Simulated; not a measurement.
## GeSi6: geometry relaxation (part 1 of 3)

The run: geometry relaxation of GeSi6 (slab, 7 atoms in the cell). Method and program: DFT PBEsol, scalar-relativistic, plane waves, PAW, spin-polarised.

The structure derives from a Materials Project entry. The input holds or restrains some coordinates. It belongs to a series of runs on one base structure; here: Ge put at a bridge Si-Si site.

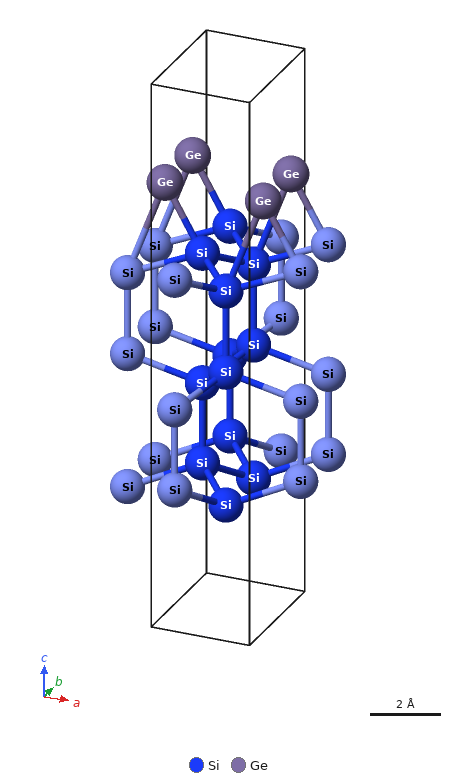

Fig. 1: The starting structure (ball-and-stick view of the 1 × 2 repeat of the cell, with the vacuum cut short, seen slightly off an axis; neighbours outside the cell are drawn fainter). An atom can appear more than once, as a periodic image.

## The input
```yaml
crystal:
  lattice:
    - [3.8248883482, 0.0, 0.0]
    - [-1.9124441741, 3.3124504762, 0.0]
    - [0.0, 0.0, 26.1211317575]
  atoms:
    - { symbol: Si, position: [0.6666666667, 0.3333333333, 0.3254070336] }
    - { symbol: Si, position: [0.3333333333, 0.6666666667, 0.3559122529] }
    - { symbol: Si, position: [0.3333333333, 0.6666666667, 0.4464642099] }
    - { symbol: Si, position: [0.6666666667, 0.3333333333, 0.4756407793] }
    - { symbol: Si, position: [0.6666666667, 0.3333333333, 0.5672640865] }
    - { symbol: Si, position: [0.3333333333, 0.6666666667, 0.5929366587] }
    - { symbol: Ge, position: [0.0, 0.5, 0.6710343468], spin: 2.0 }
basis:
  ecutwfc: 420
kpoints:
  mp_grid: { grid: [9, 9, 1] }
hamiltonian:
  xc: pbesol
scf:
  occupations: { method: gaussian, width: 0.05 }
output:
  forces: true
  eigenvalues: true
  populations: true
  write_density: true
  write_potential: true
  elf: true
  volumetric_format: npy
magnetization:
  spin_polarized: true
relax:
  adjacent_minimum: "off"
  f_tol: 0.03
  max_steps: 70
  constraints: [{ sites: [0, 1, 2] }]
efield:
  axis: 3
  dipole_correction: true
  ramp_width: 0.04
```

Run on 1 thread of AMD EPYC (Zen 5), 64 GiB of memory available, shared host.

Launched with:
```bash
dft run input.yaml --threads 1 --pin off --max-ram 2560MiB --backend cpu --events-out ev --progress --plain --runs-dir out
```

## The program's output
```
Engine: dft, x86_64-unknown-linux-gnu
Pseudopotentials: kind: paw
Pseudopotential: Si, paw, valence charge 4, recommended cutoff 420 eV (normal), Si.paw
Pseudopotential: Ge, paw, valence charge 14, recommended cutoff 420 eV (normal), Ge.paw
Functional definition: PBEsol
  exchange = pbesol_x
  correlation = pbesol_c
Crystal: 7 atoms, lattice volume = 330.948 Å³
Basis set: ecut = 420 eV, 6459 PW (Γ), exchange–correlation on 54×54×360 points (8 copies of the dense FFT grid, shifted against one another)
Bands: 27, of which v1, the nominal top of the filled ones, is band 19 counted from 1 (18 counted from 0)
Symmetry: 2 space group operations
k-points: 25 of 81 (time reversal used)
Non-local potential: Si, projectors of the file, l = 0: 2, l = 1: 2, l = 2: 2
Non-local potential: Ge, projectors of the file, l = 0: 2, l = 1: 2, l = 2: 3, l = 3: 1
PAW form: soft (Blöchl's): semilocal exchange-correlation on the pseudo side does not see the compensation charge
PAW frozen core: Si, regenerated for the run's functional, and the local potential with it (the file was generated under x = pbe(κ = 0.804, μ = 0.2195149727645171), c = pbe(β = 0.06672455060314922))
PAW frozen core: Ge, regenerated for the run's functional, and the local potential with it (the file was generated under x = pbe(κ = 0.804, μ = 0.2195149727645171), c = pbe(β = 0.06672455060314922))
PAW one-centre angular grid: Si, 110 points (default); XC on 64 Gauss nodes
PAW one-centre angular grid: Ge, 590 points (default); XC on 64 Gauss nodes
Initial density: superposition of atomic densities (neutral atoms: chi_scale 0, normalization atom)
Starting moments: Σ|m| = 2 μB on 1 of 7 sites
Initial wavefunctions: pseudopotential atomic-orbital guess
Functional: x = pbesol(κ = 0.804, μ = 0.12345679012345678), c = pbesol(β = 0.046)
SCF iter   1: F=—  HF=-7979.570892 eV  |F-HF|=—  |Δ(HF+E_count)|=         —  Δρ=5.36e-2 (↑5.36e-2 ↓5.15e-2)  dr2=1.43e1  dr2_m=7.76e0  M=0.223 μB ∫|m|=0.273 μB  β_m=0.30  ethr=3.10e-3  p=0.000 e·Å  D=7.81e-6 V/Å  ΔV_dip=-0.00 eV  dr2_dipole=6.20e0  V_vac-E_F(+/−)=6.22/6.22 eV  ⟨swp⟩=10.6  Hψ=8849  notcnv=0  defer=2
efield: sawtooth ramp at fractional position 0.9782 (placed from the atoms, in the widest stretch of the axis that holds none; the zero of the levels goes with the place), width 0.0400; the density the first Hamiltonian is built on has a dipole p = 0.000 e·Å; the dipole correction subtracts the counter field D = 7.81e-6 V/Å, which shifts the + side's vacuum level by -0.00 eV against the − side's; the planar-averaged density in the ramp window peaks in size at 7.0e-6 e/Å³
preconditioner: auto → LDOS  [metal: Δε(μ)=0.019 eV  Ē_g=7.726 eV  σ=0.050 eV  W_gap=0.20  n_scr=20 (ndim 8)  ℏωp=10.8 eV  f_vac=0.492  D(μ)=3.37/eV (n_scr^D=10)]
spin=Collinear: LDOS preconditioning applied to the charge; magnetization (m = ρ↑ − ρ↓) channel mixes plain (no charge-response kernel on spin).
SCF iter   2: F=—  HF=-7979.244682 eV  |F-HF|=—  |Δ(HF+E_count)|=   3.26e-1  Δρ=3.75e-2 (↑3.75e-2 ↓3.63e-2)  dr2=4.99e0  dr2_m=3.85e0  M=0.233 μB ∫|m|=0.246 μB  β_m=0.30  ethr=3.10e-3  p=0.036 e·Å  D=1.98e-2 V/Å  ΔV_dip=-0.52 eV  dr2_dipole=1.56e0  V_vac-E_F(+/−)=5.55/6.07 eV  ⟨swp⟩=1.7  Hψ=1819  notcnv=0  defer=53  κ⁻¹=1.0e0(r=1)
SCF iter   3: F=—  HF=-7978.973990 eV  |F-HF|=—  |Δ(HF+E_count)|=   2.71e-1  Δρ=2.54e-2 (↑2.53e-2 ↓2.54e-2)  dr2=7.72e-1  dr2_m=1.91e0  M=0.290 μB ∫|m|=0.297 μB  β_m=0.30  ethr=3.10e-3  p=0.077 e·Å  D=4.18e-2 V/Å  ΔV_dip=-1.09 eV  dr2_dipole=1.79e-1  V_vac-E_F(+/−)=4.70/5.79 eV  ⟨swp⟩=3.0  Hψ=1964  notcnv=0  defer=54  κ⁻¹=4.4e-4(r=2)
SCF iter   4: F=—  HF=-7979.098418 eV  |F-HF|=—  |Δ(HF+E_count)|=   1.24e-1  Δρ=1.88e-2 (↑1.88e-2 ↓1.72e-2)  dr2=2.83e0  dr2_m=9.52e-1  M=0.210 μB ∫|m|=0.218 μB  β_m=0.30  ethr=2.03e-3  p=0.018 e·Å  D=9.61e-3 V/Å  ΔV_dip=-0.25 eV  dr2_dipole=1.48e0  V_vac-E_F(+/−)=5.15/5.40 eV  ⟨swp⟩=2.2  Hψ=1991  notcnv=0  defer=134  κ⁻¹=1.4e-4(r=3)
SCF iter   5: F=—  HF=-7979.039634 eV  |F-HF|=—  |Δ(HF+E_count)|=   5.88e-2  Δρ=1.28e-2 (↑1.28e-2 ↓1.24e-2)  dr2=2.06e-1  dr2_m=4.74e-1  M=0.235 μB ∫|m|=0.240 μB  β_m=0.30  ethr=2.03e-3  p=0.044 e·Å  D=2.38e-2 V/Å  ΔV_dip=-0.62 eV  dr2_dipole=3.04e-2  V_vac-E_F(+/−)=4.65/5.28 eV  ⟨swp⟩=2.0  Hψ=1467  notcnv=0  defer=135  κ⁻¹=1.1e-4(r=4)
SCF iter   6: F=—  HF=-7979.048737 eV  |F-HF|=—  |Δ(HF+E_count)|=   9.10e-3  Δρ=8.83e-3 (↑8.83e-3 ↓8.82e-3)  dr2=2.52e-2  dr2_m=2.35e-1  M=0.253 μB ∫|m|=0.257 μB  β_m=0.30  ethr=5.43e-4  p=0.039 e·Å  D=2.12e-2 V/Å  ΔV_dip=-0.55 eV  dr2_dipole=2.98e-5  V_vac-E_F(+/−)=4.53/5.09 eV  ⟨swp⟩=2.3  Hψ=1897  notcnv=0  defer=146  κ⁻¹=2.3e-5(r=5)
SCF iter   7: F=—  HF=-7979.059369 eV  |F-HF|=—  |Δ(HF+E_count)|=   1.06e-2  Δρ=6.27e-3 (↑6.21e-3 ↓6.27e-3)  dr2=9.85e-3  dr2_m=1.17e-1  M=0.270 μB ∫|m|=0.273 μB  β_m=0.76  ethr=6.63e-5  p=0.034 e·Å  D=1.88e-2 V/Å  ΔV_dip=-0.49 eV  dr2_dipole=1.09e-3  V_vac-E_F(+/−)=4.51/5.00 eV  ⟨swp⟩=1.7  Hψ=1271  notcnv=0  defer=149
Mixer restart at iter 7: flushing history
spin-set hold released at iteration 7 (site moments contracting): the magnetisation degrees of freedom join the quasi-Newton model from the next iteration; the mixer history was flushed
SCF iter   8: F=—  HF=-7979.056905 eV  |F-HF|=—  |Δ(HF+E_count)|=   2.46e-3  Δρ=1.76e-3 (↑1.67e-3 ↓1.76e-3)  dr2=6.41e-3  dr2_m=8.53e-3  M=0.331 μB ∫|m|=0.333 μB  β_m=0.40  ethr=2.59e-5  p=0.033 e·Å  D=1.80e-2 V/Å  ΔV_dip=-0.47 eV  dr2_dipole=5.55e-4  V_vac-E_F(+/−)=4.51/4.99 eV  ⟨swp⟩=2.2  Hψ=1710  notcnv=0  defer=148
density mixer auto → msr1: a metal under ldos (density of states about μ 0.90 of a free-electron gas's, 20 screened modes)
SCF iter   9: F=—  HF=-7979.066789 eV  |F-HF|=—  |Δ(HF+E_count)|=   9.88e-3  Δρ=1.29e-3 (↑1.15e-3 ↓1.29e-3)  dr2=4.26e-3  dr2_m=4.33e-3  M=0.434 μB ∫|m|=0.436 μB  β_m=0.70  ethr=1.69e-5  p=0.031 e·Å  D=1.68e-2 V/Å  ΔV_dip=-0.44 eV  dr2_dipole=9.43e-4  V_vac-E_F(+/−)=4.52/4.96 eV  ⟨swp⟩=2.6  Hψ=1775  notcnv=0  defer=148
SCF iter  10: F=—  HF=-7979.097143 eV  |F-HF|=—  |Δ(HF+E_count)|=   3.04e-2  Δρ=1.19e-3 (↑7.65e-4 ↓1.19e-3)  dr2=2.23e-2  dr2_m=2.77e-3  M=0.622 μB ∫|m|=0.629 μB  β_m=0.85  ethr=1.12e-5  p=0.028 e·Å  D=1.54e-2 V/Å  ΔV_dip=-0.40 eV  dr2_dipole=1.33e-2  V_vac-E_F(+/−)=4.51/4.91 eV  ⟨swp⟩=2.5  Hψ=2043  notcnv=0  defer=149
SCF iter  11: F=—  HF=-7979.099921 eV  |F-HF|=—  |Δ(HF+E_count)|=   2.78e-3  Δρ=1.18e-3 (↑6.91e-4 ↓1.18e-3)  dr2=3.20e-2  dr2_m=2.53e-3  M=0.639 μB ∫|m|=0.648 μB  β_m=0.92  ethr=1.12e-5  p=0.028 e·Å  D=1.52e-2 V/Å  ΔV_dip=-0.40 eV  dr2_dipole=1.99e-2  V_vac-E_F(+/−)=4.50/4.90 eV  ⟨swp⟩=1.3  Hψ=1267  notcnv=0  defer=151
SCF iter  12: F=—  HF=-7979.104743 eV  |F-HF|=—  |Δ(HF+E_count)|=   4.82e-3  Δρ=1.09e-3 (↑5.33e-4 ↓1.09e-3)  dr2=3.98e-2  dr2_m=1.88e-3  M=0.660 μB ∫|m|=0.674 μB  β_m=0.96  ethr=1.12e-5  p=0.027 e·Å  D=1.49e-2 V/Å  ΔV_dip=-0.39 eV  dr2_dipole=2.51e-2  V_vac-E_F(+/−)=4.49/4.88 eV  ⟨swp⟩=1.9  Hψ=1326  notcnv=0  defer=151
SCF iter  13: F=—  HF=-7979.111428 eV  |F-HF|=—  |Δ(HF+E_count)|=   6.69e-3  Δρ=6.62e-4 (↑3.76e-4 ↓6.62e-4)  dr2=1.24e-2  dr2_m=6.37e-4  M=0.676 μB ∫|m|=0.718 μB  β_m=0.98  ethr=1.12e-5  p=0.024 e·Å  D=1.31e-2 V/Å  ΔV_dip=-0.34 eV  dr2_dipole=7.40e-3  V_vac-E_F(+/−)=4.50/4.84 eV  ⟨swp⟩=2.0  Hψ=1892  notcnv=0  defer=151
SCF iter  14: F=—  HF=-7979.114449 eV  |F-HF|=—  |Δ(HF+E_count)|=   3.02e-3  Δρ=2.31e-4 (↑1.98e-4 ↓2.31e-4)  dr2=2.91e-3  dr2_m=3.09e-5  M=0.694 μB ∫|m|=0.777 μB  β_m=0.83  ethr=1.12e-5  p=0.018 e·Å  D=9.66e-3 V/Å  ΔV_dip=-0.25 eV  dr2_dipole=1.04e-3  V_vac-E_F(+/−)=4.52/4.77 eV  ⟨swp⟩=2.2  Hψ=2504  notcnv=0  defer=147
SCF iter  15: F=—  HF=-7979.114231 eV  |F-HF|=—  |Δ(HF+E_count)|=   2.18e-4  Δρ=7.57e-5 (↑7.57e-5 ↓5.90e-5)  dr2=1.58e-4  dr2_m=8.60e-6  M=0.698 μB ∫|m|=0.792 μB  β_m=0.84  ethr=7.65e-6  p=0.016 e·Å  D=8.61e-3 V/Å  ΔV_dip=-0.23 eV  dr2_dipole=3.44e-5  V_vac-E_F(+/−)=4.51/4.73 eV  ⟨swp⟩=3.0  Hψ=2279  notcnv=0  defer=146
SCF iter  16: F=—  HF=-7979.114253 eV  |F-HF|=—  |Δ(HF+E_count)|=   2.28e-5  Δρ=3.22e-5 (↑3.22e-5 ↓3.16e-5)  dr2=3.83e-5  dr2_m=1.22e-6  M=0.696 μB ∫|m|=0.784 μB  β_m=0.72  ethr=4.17e-7  p=0.015 e·Å  D=8.25e-3 V/Å  ΔV_dip=-0.22 eV  dr2_dipole=1.67e-5  V_vac-E_F(+/−)=4.51/4.73 eV  ⟨swp⟩=2.0  Hψ=2175  notcnv=0  defer=146
SCF iter  17: F=—  HF=-7979.114253 eV  |F-HF|=—  |Δ(HF+E_count)|=   6.66e-7  Δρ=1.12e-5 (↑1.12e-5 ↓1.03e-5)  dr2=1.02e-5  dr2_m=2.07e-7  M=0.697 μB ∫|m|=0.785 μB  β_m=0.75  ethr=5.92e-8  p=0.015 e·Å  D=8.23e-3 V/Å  ΔV_dip=-0.22 eV  dr2_dipole=5.78e-6  V_vac-E_F(+/−)=4.51/4.73 eV  ⟨swp⟩=22.7  Hψ=14134  notcnv=0
SCF iter  18: F=-7979.114253 eV  HF=-7979.114253 eV  |F-HF|=2.14e-7  |Δ(HF+E_count)|=   6.96e-7  Δρ=4.33e-6 (↑3.36e-6 ↓4.33e-6)  dr2=2.96e-7  dr2_m=3.13e-8  M=0.698 μB ∫|m|=0.786 μB  ethr=2.69e-8  p=0.015 e·Å  D=8.22e-3 V/Å  ΔV_dip=-0.21 eV  dr2_dipole=8.04e-8  V_vac-E_F(+/−)=4.51/4.72 eV  ⟨swp⟩=12.8  Hψ=11132  notcnv=0
SCF 1 converged in 18 iterations: F = -7979.114253 eV  dr2 = 2.96e-7
  greatest PAW one-centre occupation: 0.998 electrons in one spin orbital (limit 2), on the Ge atom at site 6 (counted from 0), in its partial waves of l = 2
relax step   1: F+E_penalty+E_count = -7979.11425323 eV  Δ(F+E_penalty+E_count) = +0.000e0 eV  max|allowed force component| = 8.935e-1 eV/Å  Δτ_max = 0.0000 Å  (18 SCF iters, dr2 threshold 2.25e-5 eV, accepted)
Initial density: handed on by an earlier stage of this run
Starting moments: Σ|m| = 2 μB on 1 of 7 sites; this step starts from the density that it was given
Initial wavefunctions: those handed on with the density
iter 1 solved again at ethr=1.27e-4 eV; its pass at ethr=3.10e-3 eV (dr2=4.83e-2 eV) is discarded
```

Cost: the PBEsol relaxation behind this (7 atoms in its input) took 5.1 min of wall time on one thread of AMD EPYC 9R45 (Zen 5). The machine was shared, so the time is rough. The program was a development build.
